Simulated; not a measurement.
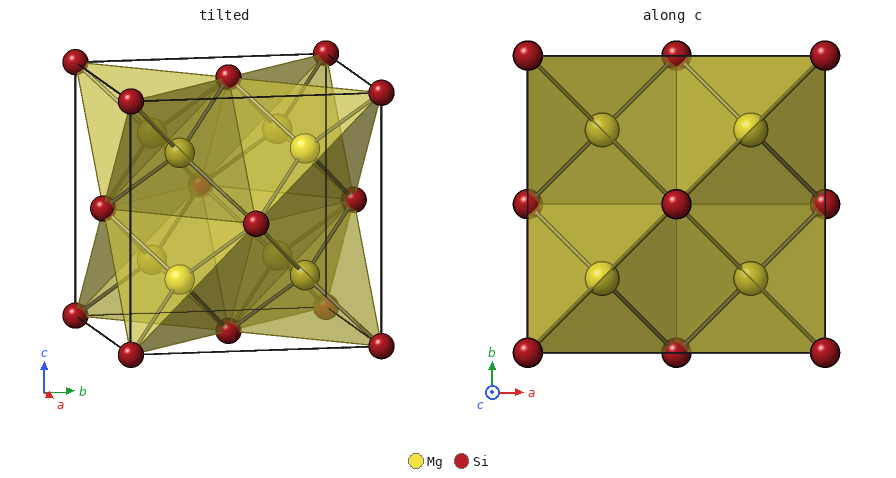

Crystal structure, polyhedral style, seen slightly off an axis and along the c axis. Atoms at the boundary of the conventional unit cell (the box) are drawn once for each face, edge or corner they touch. Cell: a = 6.411 Å, b = 6.411 Å, c = 6.411 Å, α = 90.00°, β = 90.00°, γ = 90.00°.

Characterise what is shown.

Chemical formula Mg2Si. The atoms follow space group Fm-3m (No. 225); the Bravais lattice is face-centred cubic. It adopts the structure known as antifluorite. With Z = 4, the cell contains 8 Mg, 4 Si. The polyhedra are MgSi4 tetrahedra; they share corners and edges. Around each Mg lie four Si in a tetrahedral arrangement at about 2.8 Å. Si bonds to eight Mg in a cubic arrangement at about 2.8 Å. The bonds build a three-dimensional framework.

It derives from a structure as deposited in the Crystallography Open Database. The cell was then strained or its atoms displaced on purpose. It was run through an electronic-structure code as a DFT input.

Run time: the run behind this (3 atoms in its input) took 1.7 s of wall time on one thread of Intel Xeon 6975P-C (Granite Rapids), with a peak memory of 0.39 GiB. The host was shared, so the time is rough. The program was a development build.
